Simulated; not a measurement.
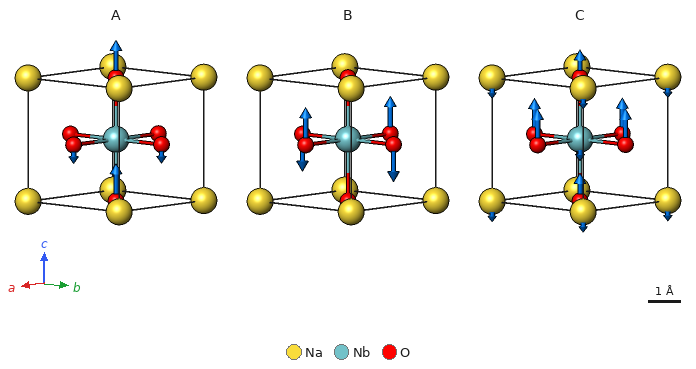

Modes of solid NaNbO3 relaxed at 7 GPa, space group Pm-3m (No. 221), at the zone centre (one member of each degenerate set). The blue arrows are the displacements of the atoms (eigenvector over the root of the mass), of arbitrary overall length and sign. Style: ball-and-stick. Shown: the cell of the calculation, from a free direction. Only the shorter bonds are drawn.

Computed with DFT PBE, scalar-relativistic, plane waves, PAW.

Frequencies are those without the non-analytic (LO–TO) term.

> Which are infrared-active and which Raman-active?

A is T₁u, infrared-active by symmetry (559 cm⁻¹). B is T₂u, silent by symmetry (neither infrared- nor Raman-active) (146 cm⁻¹). C is T₁u, infrared-active by symmetry (168i cm⁻¹). The crystal has a centre of inversion, so no mode is both.

The PBE phonon run behind this took 8.8 min (wall time) on one thread of Arm Neoverse N1. The command was `dft run input.yaml --threads 1 --pin off --max-ram 1228MiB --backend cpu --events-out ev --progress --plain --runs-dir out`. The host was shared, and the program was a development build.
